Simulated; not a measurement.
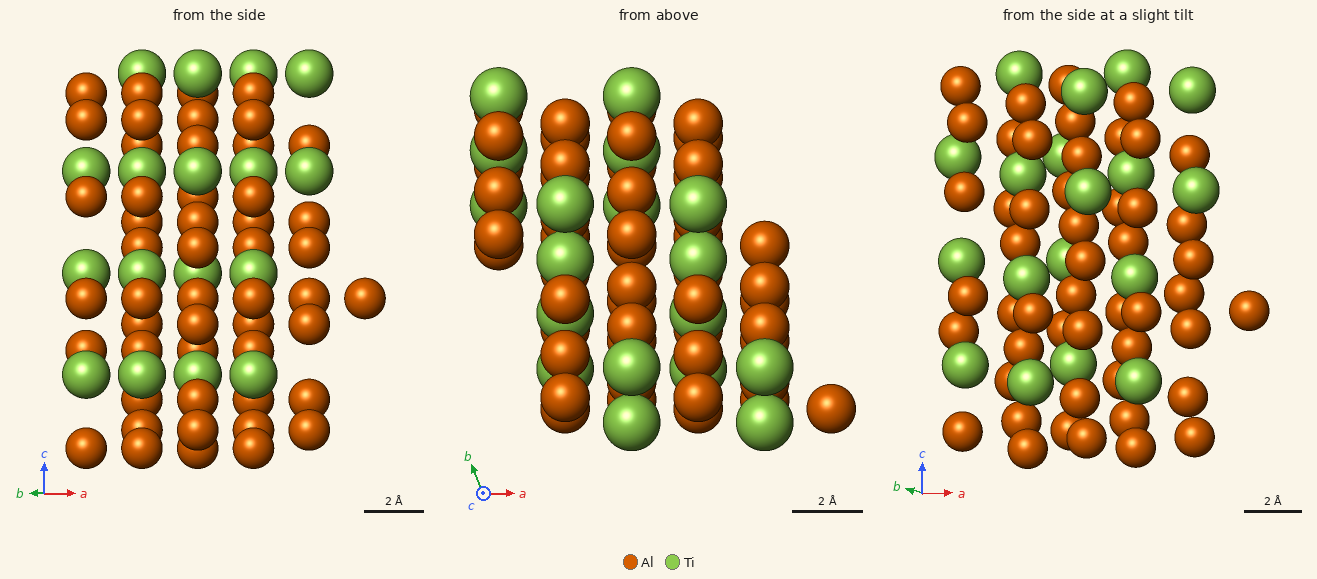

A spheres-only picture of a periodic slab, seen from the side, from above and from the side at a slight tilt. The surface normal points up in side views; the vacuum is left out. 2×2 cells are drawn in the plane, with atoms at the edges repeated.

The cell holds 4 Ti, 12 Al. The slab was cut from bulk TiAl3 (I4/mmm).

Give the termination of both faces.

Answer. The top face ends in Ti, the bottom face in Al. The faces differ, so the slab can carry a dipole.

How thick is it?

Answer. About 13 Å from the lowest to the highest atom.

On which plane does the slab lie?

Answer. (1 0 1).

Theory: DFT r2SCAN, scalar-relativistic, plane waves, PAW. Numerical settings: a kinetic-energy cutoff of 500 eV, k-point mesh 10×8×1, Gaussian smearing of 0.1 eV, no spin polarisation.

State the work functions.

Answer. 3.03 eV at the top and 4.62 eV at the bottom.

Its origin is a structure based on an entry of the Materials Project, from which, or from its relaxed cell, a slab was cut. The atoms were relaxed in a fixed cell with the program, DFT r2SCAN, scalar-relativistic, plane waves, PAW.

Run time: the r2SCAN relaxation behind this (16 atoms in its input) took 5.1 min on 2 threads of Intel Xeon 6975P-C (Granite Rapids), with a peak memory of 2.3 GiB. Command: `dft run input.yaml --threads 2 --pin off --max-ram 5120MiB --backend cpu --events-out ev --progress --plain --runs-dir out`. The host was shared, and the program was a development build.
